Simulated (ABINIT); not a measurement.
## Run report: TaF3, optical-spectrum calculation (part 2 of 2)

The same run, continued: TaF3 (Pm-3m, 4 atoms in the cell); Kohn-Sham DFT of a periodic cell, LDA, PseudoDojo NC SR LDA v0.4.1 standard, no spin polarisation (ABINIT 10.8.3); cutoff 1142.88 eV, 8×8×8 k-mesh, fermi-dirac of 0.05 eV. The structure derives from an entry of the Crystallography Open Database.

Geometry of the input (Å; fractional positions):
```
4.0140  0.0000  0.0000
0.0000  4.0140  0.0000
0.0000  0.0000  4.0140
Ta 0.0000  0.0000  0.0000
F  0.0000  0.0000  0.5000
F  0.0000  0.5000  0.0000
F  0.5000  0.0000  0.0000
```

### What the program printed, continued
```
--- !ResultsGS
iteration_state: {dtset: 1, }
comment   : Summary of ground state results
lattice_vectors:
- [  7.5852793,   0.0000000,   0.0000000, ]
- [  0.0000000,   7.5852793,   0.0000000, ]
- [  0.0000000,   0.0000000,   7.5852793, ]
lattice_lengths: [   7.58528,    7.58528,    7.58528, ]
lattice_angles: [ 90.000,  90.000,  90.000, ] # degrees, (23, 13, 12)
lattice_volume:   4.3643013E+02
convergence: {deltae: -7.020E-12, res2:  2.376E-13, residm:  4.252E-05, diffor: null, }
etotal    :  -1.38996580E+02
entropy   :   0.00000000E+00
fermie    :   2.23967695E-01
cartesian_stress_tensor: # hartree/bohr^3
- [ -3.81904247E-07,   0.00000000E+00,   0.00000000E+00, ]
- [  0.00000000E+00,  -3.81904247E-07,   0.00000000E+00, ]
- [  0.00000000E+00,   0.00000000E+00,  -3.81904247E-07, ]
pressure_GPa:   1.1236E-02
xred      :
- [  0.0000E+00,   0.0000E+00,   0.0000E+00, Ta]
- [  0.0000E+00,   0.0000E+00,   5.0000E-01,  F]
- [  0.0000E+00,   5.0000E-01,   0.0000E+00,  F]
- [  5.0000E-01,   0.0000E+00,   0.0000E+00,  F]
cartesian_forces: # hartree/bohr
- [ -0.00000000E+00,  -0.00000000E+00,  -0.00000000E+00, ]
- [ -0.00000000E+00,  -0.00000000E+00,  -0.00000000E+00, ]
- [ -0.00000000E+00,  -0.00000000E+00,  -0.00000000E+00, ]
- [ -0.00000000E+00,  -0.00000000E+00,  -0.00000000E+00, ]
force_length_stats: {min:   0.00000000E+00, max:   0.00000000E+00, mean:   0.00000000E+00, }
...

 Integrated electronic density in atomic spheres:
 ------------------------------------------------
 Atom  Sphere_radius  Integrated_density
    1        2.00000          9.30066392
    2        2.00000          7.13559538
    3        2.00000          7.13559538
    4        2.00000          7.13559538
================================================================================

 ----iterations are completed or convergence reached----

 Mean square residual over all n,k,spin=   15.430E-08; max=  42.520E-06
 reduced coordinates (array xred) for    4 atoms
       0.000000000000      0.000000000000      0.000000000000
       0.000000000000      0.000000000000      0.500000000000
       0.000000000000      0.500000000000      0.000000000000
       0.500000000000      0.000000000000      0.000000000000
 rms dE/dt=  0.0000E+00; max dE/dt=  0.0000E+00; dE/dt below (all hartree)
    1       0.000000000000      0.000000000000      0.000000000000
    2       0.000000000000      0.000000000000      0.000000000000
    3       0.000000000000      0.000000000000      0.000000000000
    4       0.000000000000      0.000000000000      0.000000000000

 cartesian coordinates (angstrom) at end:
    1      0.00000000000000     0.00000000000000     0.00000000000000
    2      0.00000000000000     0.00000000000000     2.00697846362689
    3      0.00000000000000     2.00697846362689     0.00000000000000
    4      2.00697846362689     0.00000000000000     0.00000000000000

 cartesian forces (hartree/bohr) at end:
    1     -0.00000000000000    -0.00000000000000    -0.00000000000000
    2     -0.00000000000000    -0.00000000000000    -0.00000000000000
    3     -0.00000000000000    -0.00000000000000    -0.00000000000000
    4     -0.00000000000000    -0.00000000000000    -0.00000000000000
 frms,max,avg= 0.0000000E+00 0.0000000E+00   0.000E+00  0.000E+00  0.000E+00 h/b

 cartesian forces (eV/Angstrom) at end:
    1     -0.00000000000000    -0.00000000000000    -0.00000000000000
    2     -0.00000000000000    -0.00000000000000    -0.00000000000000
    3     -0.00000000000000    -0.00000000000000    -0.00000000000000
    4     -0.00000000000000    -0.00000000000000    -0.00000000000000
 frms,max,avg= 0.0000000E+00 0.0000000E+00   0.000E+00  0.000E+00  0.000E+00 e/A
 length scales=  1.000000000000  1.000000000000  1.000000000000 bohr
              =  0.529177210544  0.529177210544  0.529177210544 angstroms
 Fermi (or HOMO) energy (hartree) =   0.22397   Average Vxc (hartree)=  -0.34743
 Eigenvalues (hartree) for nkpt=  20  k points:
 kpt#   1, nband= 21, wtk=  0.01563, kpt=  0.0625  0.0625  0.0625 (reduced coord)
  -2.35603   -1.13161   -1.13161   -1.13161   -0.79695   -0.78575   -0.78575   -0.13423
  -0.13357   -0.13357   -0.09688   -0.09520   -0.09520   -0.09173   -0.09173   -0.08967
   0.18849    0.18882    0.18882    0.21534    0.30878
      occupation numbers for kpt#   1
   2.00000    2.00000    2.00000    2.00000    2.00000    2.00000    2.00000    2.00000
   2.00000    2.00000    2.00000    2.00000    2.00000    2.00000    2.00000    2.00000
   2.00000    2.00000    2.00000    1.98187    0.00000
 prteigrs : prtvol=0 or 1, do not print more k-points.

--- !EnergyTerms
iteration_state     : {dtset: 1, }
comment             : Components of total free energy in Hartree
kinetic             :  6.58532461611264E+01
hartree             :  4.76650413357811E+01
xc                  : -3.08882651570525E+01
Ewald energy        : -7.38421310452719E+01
psp_core            :  2.84276701241604E+00
local_psp           : -1.46898448838784E+02
non_local_psp       : -3.72780674279838E+00
internal            : -1.38995597274583E+02
'-kT*entropy'       : -9.82651093901765E-04
total_energy        : -1.38996579925677E+02
total_energy_eV     : -3.78228962322797E+03
band_energy         : -1.80553959661922E+01
...

 Cartesian components of stress tensor (hartree/bohr^3)
  sigma(1 1)= -3.81904247E-07  sigma(3 2)=  0.00000000E+00
  sigma(2 2)= -3.81904247E-07  sigma(3 1)=  0.00000000E+00
  sigma(3 3)= -3.81904247E-07  sigma(2 1)=  0.00000000E+00

-Cartesian components of stress tensor (GPa)         [Pressure=  1.1236E-02 GPa]
- sigma(1 1)= -1.12360109E-02  sigma(3 2)=  0.00000000E+00
- sigma(2 2)= -1.12360109E-02  sigma(3 1)=  0.00000000E+00
- sigma(3 3)= -1.12360109E-02  sigma(2 1)=  0.00000000E+00

================================================================================
== DATASET  2 ==================================================================

--- !DatasetInfo
iteration_state: {dtset: 2, }
dimensions: {natom: 4, nkpt: 20, mband: 33, nsppol: 1, nspinor: 1, nspden: 1, mpw: 5701, }
cutoff_energies: {ecut:  42.0, pawecutdg:  -1.0, }
electrons: {nelect:   3.40000000E+01, charge:   0.00000000E+00, occopt:   3.00000000E+00, tsmear:   1.83746611E-03, }
meta: {optdriver: 0, ionmov: 0, optcell: 0, iscf: -3, paral_kgb: 0, }
...

 mkfilename : getden/=0, take file _DEN from output of DATASET   1.

 Exchange-correlation functional for the present dataset will be:
  LDA: Perdew-Wang 92 LSD fit to Ceperley-Alder data - ixc=7
  J.P.Perdew and Y.Wang, PRB 45, 13244 (1992)

 Real(R)+Recip(G) space primitive vectors, cartesian coordinates (Bohr,Bohr^-1):
 R(1)=  7.5852793  0.0000000  0.0000000  G(1)=  0.1318343  0.0000000  0.0000000
 R(2)=  0.0000000  7.5852793  0.0000000  G(2)=  0.0000000  0.1318343  0.0000000
 R(3)=  0.0000000  0.0000000  7.5852793  G(3)=  0.0000000  0.0000000  0.1318343
 Unit cell volume ucvol=  4.3643013E+02 bohr^3
 Angles (23,13,12)=  9.00000000E+01  9.00000000E+01  9.00000000E+01 degrees

 getcut: wavevector=  0.0000  0.0000  0.0000  ngfft=  48  48  48
         ecut(hartree)=     42.000   => boxcut(ratio)=   2.16910
--------------------------------------------------------------------------------

================================================================================

--- !BeginCycle
iteration_state: {dtset: 2, }
solver: {iscf: -3, nstep: 120, nline: 4, wfoptalg: 0, }
tolerances: {tolwfr: 1.00E-12, }
...

     iter   Etot(hartree)      deltaE(h)  residm     vres2
 Non-SCF case, kpt    1 (  0.06250  0.06250  0.06250), residuals and eigenvalues=
  6.11E-13  8.77E-13  9.51E-13  5.01E-13  4.40E-13  6.72E-13  7.17E-13  2.20E-13
  7.00E-13  9.01E-13  3.53E-13  2.77E-13  6.54E-13  7.09E-13  7.74E-13  8.16E-13
  1.68E-13  1.80E-13  2.18E-13  3.76E-13  3.70E-13  3.60E-13  7.29E-13  8.35E-13
  4.01E-13  7.77E-13  3.51E-13  7.89E-13  3.88E-13  1.73E-10  6.96E-10  2.28E-05
  1.76E-04
 -2.3560E+00 -1.1316E+00 -1.1316E+00 -1.1316E+00 -7.9695E-01 -7.8575E-01
 -7.8575E-01 -1.3423E-01 -1.3357E-01 -1.3357E-01 -9.6877E-02 -9.5199E-02
 -9.5199E-02 -9.1730E-02 -9.1730E-02 -8.9665E-02  1.8849E-01  1.8882E-01
  1.8882E-01  2.1534E-01  3.0878E-01  3.0878E-01  4.9965E-01  5.1598E-01
  5.1598E-01  5.7711E-01  5.7711E-01  5.7817E-01  7.6444E-01  8.0233E-01
  8.0233E-01  8.6062E-01  8.7889E-01
 prteigrs : prtvol=0 or 1, do not print more k-points.

--- !ResultsGS
iteration_state: {dtset: 2, }
comment   : Summary of ground state results
lattice_vectors:
- [  7.5852793,   0.0000000,   0.0000000, ]
- [  0.0000000,   7.5852793,   0.0000000, ]
- [  0.0000000,   0.0000000,   7.5852793, ]
lattice_lengths: [   7.58528,    7.58528,    7.58528, ]
lattice_angles: [ 90.000,  90.000,  90.000, ] # degrees, (23, 13, 12)
lattice_volume:   4.3643013E+02
convergence: {deltae:  0.000E+00, res2:  0.000E+00, residm:  9.912E-13, diffor:  0.000E+00, }
etotal    :  -1.38996580E+02
entropy   :   0.00000000E+00
fermie    :   2.23967693E-01
cartesian_stress_tensor: null
pressure_GPa: null
xred      :
- [  0.0000E+00,   0.0000E+00,   0.0000E+00, Ta]
- [  0.0000E+00,   0.0000E+00,   5.0000E-01,  F]
- [  0.0000E+00,   5.0000E-01,   0.0000E+00,  F]
- [  5.0000E-01,   0.0000E+00,   0.0000E+00,  F]
cartesian_forces: null
force_length_stats: {min: null, max: null, mean: null, }
...

 Integrated electronic density in atomic spheres:
 ------------------------------------------------
 Atom  Sphere_radius  Integrated_density
    1        2.00000          9.30066393
    2        2.00000          7.13559539
    3        2.00000          7.13559539
    4        2.00000          7.13559539
================================================================================

 ----iterations are completed or convergence reached----

 Mean square residual over all n,k,spin=   46.365E-14; max=  99.117E-14
 reduced coordinates (array xred) for    4 atoms
       0.000000000000      0.000000000000      0.000000000000
       0.000000000000      0.000000000000      0.500000000000
       0.000000000000      0.500000000000      0.000000000000
       0.500000000000      0.000000000000      0.000000000000

 cartesian coordinates (angstrom) at end:
    1      0.00000000000000     0.00000000000000     0.00000000000000
    2      0.00000000000000     0.00000000000000     2.00697846362689
    3      0.00000000000000     2.00697846362689     0.00000000000000
    4      2.00697846362689     0.00000000000000     0.00000000000000
 length scales=  1.000000000000  1.000000000000  1.000000000000 bohr
              =  0.529177210544  0.529177210544  0.529177210544 angstroms
 Eigenvalues (hartree) for nkpt=  20  k points:
 kpt#   1, nband= 33, wtk=  0.01563, kpt=  0.0625  0.0625  0.0625 (reduced coord)
  -2.35603   -1.13161   -1.13161   -1.13161   -0.79695   -0.78575   -0.78575   -0.13423
  -0.13357   -0.13357   -0.09688   -0.09520   -0.09520   -0.09173   -0.09173   -0.08967
   0.18849    0.18882    0.18882    0.21534    0.30878    0.30878    0.49965    0.51598
   0.51598    0.57711    0.57711    0.57817    0.76444    0.80233    0.80233    0.86062
   0.87889
      occupation numbers for kpt#   1
   2.00000    2.00000    2.00000    2.00000    2.00000    2.00000    2.00000    2.00000
   2.00000    2.00000    2.00000    2.00000    2.00000    2.00000    2.00000    2.00000
   2.00000    2.00000    2.00000    1.98187    0.00000    0.00000    0.00000    0.00000
   0.00000    0.00000    0.00000    0.00000    0.00000    0.00000    0.00000    0.00000
   0.00000
 prteigrs : prtvol=0 or 1, do not print more k-points.

--- !EnergyTerms
iteration_state     : {dtset: 2, }
comment             : Components of total free energy in Hartree
kinetic             :  6.58532466953132E+01
hartree             :  4.76650413357812E+01
xc                  : -3.08882651570525E+01
Ewald energy        : -7.38421310452719E+01
psp_core            :  2.84276701241604E+00
local_psp           : -1.46898448838784E+02
non_local_psp       : -3.72780692287601E+00
internal            : -1.38995596920474E+02
'-kT*entropy'       : -9.82651079172831E-04
total_energy        : -1.38996579571553E+02
...

--- !EnergyTermsDC
iteration_state     : {dtset: 2, }
comment             : '"Double-counting" decomposition of free energy'
band_energy         : -1.80553960101064E+01
Ewald energy        : -7.38421310452719E+01
psp_core            :  2.84276701241604E+00
xc_dc               : -4.99408372316203E+01
internal            : -1.38995597274583E+02
'-kT*entropy'       : -9.82651079172831E-04
total_energy_dc     : -1.38996579925662E+02
...

================================================================================
== DATASET  3 ==================================================================

--- !DatasetInfo
iteration_state: {dtset: 3, }
dimensions: {natom: 4, nkpt: 20, mband: 29, nsppol: 1, nspinor: 1, nspden: 1, mpw: 5701, }
cutoff_energies: {ecut:  42.0, pawecutdg:  -1.0, }
electrons: {nelect:   3.40000000E+01, charge:   0.00000000E+00, occopt:   3.00000000E+00, tsmear:   1.83746611E-03, }
meta: {optdriver: 8, wfk_task: 7, }
...

 mkfilename : getwfk/=0, take file _WFK from output of DATASET   2.

 Exchange-correlation functional for the present dataset will be:
  LDA: Perdew-Wang 92 LSD fit to Ceperley-Alder data - ixc=7
  J.P.Perdew and Y.Wang, PRB 45, 13244 (1992)

--------------------------------------------------------------------------------

 Computation of velocity matrix elements (DDK)

 Parameters extracted from the Abinit header:
    ecut:     42.0
    nkpt:    512
    mband:   33
    nsppol:  1
    nspinor: 1
    useylm:  0
    inclvkb: 2
    bmin: 1, bmax: 33
    Computing diagonal and off-diagonal matrix elements
    Between band index bmin: 1, bmax: 33

== END DATASET(S) ==============================================================
================================================================================

 -outvars: echo values of variables after computation  --------
            acell      1.0000000000E+00  1.0000000000E+00  1.0000000000E+00 Bohr
           etotal1    -1.3899657993E+02
           etotal2    -1.3899657993E+02
           etotal3     0.0000000000E+00
            fcart1    -0.0000000000E+00 -0.0000000000E+00 -0.0000000000E+00
                      -0.0000000000E+00 -0.0000000000E+00 -0.0000000000E+00
                      -0.0000000000E+00 -0.0000000000E+00 -0.0000000000E+00
                      -0.0000000000E+00 -0.0000000000E+00 -0.0000000000E+00
            fcart3     0.0000000000E+00  0.0000000000E+00  0.0000000000E+00
                       0.0000000000E+00  0.0000000000E+00  0.0000000000E+00
                       0.0000000000E+00  0.0000000000E+00  0.0000000000E+00
                       0.0000000000E+00  0.0000000000E+00  0.0000000000E+00
            rprim      7.5852792737E+00  0.0000000000E+00  0.0000000000E+00
                       0.0000000000E+00  7.5852792737E+00  0.0000000000E+00
                       0.0000000000E+00  0.0000000000E+00  7.5852792737E+00
           strten1    -3.8190424731E-07 -3.8190424731E-07 -3.8190424731E-07
                       0.0000000000E+00  0.0000000000E+00  0.0000000000E+00
           strten3     0.0000000000E+00  0.0000000000E+00  0.0000000000E+00
                       0.0000000000E+00  0.0000000000E+00  0.0000000000E+00
           xangst      0.0000000000E+00  0.0000000000E+00  0.0000000000E+00
                       0.0000000000E+00  0.0000000000E+00  2.0069784636E+00
                       0.0000000000E+00  2.0069784636E+00  0.0000000000E+00
                       2.0069784636E+00  0.0000000000E+00  0.0000000000E+00
             xred      0.0000000000E+00  0.0000000000E+00  0.0000000000E+00
                       0.0000000000E+00  0.0000000000E+00  5.0000000000E-01
                       0.0000000000E+00  5.0000000000E-01  0.0000000000E+00
                       5.0000000000E-01  0.0000000000E+00  0.0000000000E+00
 Calculation completed.
```

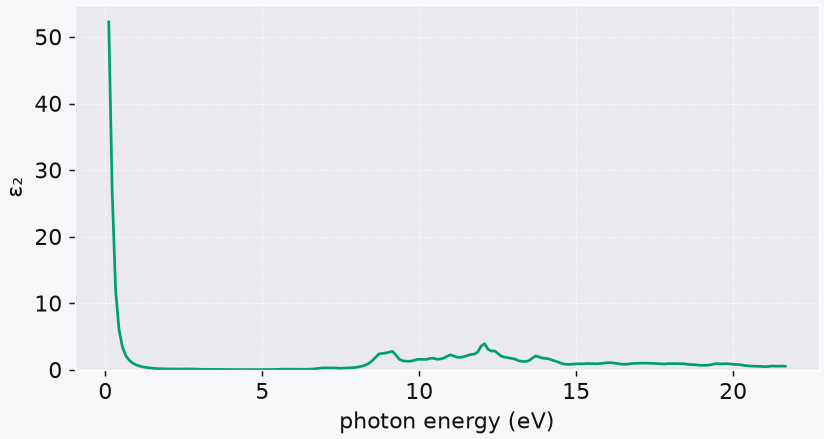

Fig. 1: Imaginary part of the dielectric function (first component that the program prints). The highest peak, 52.3, lies at 0.11 eV.
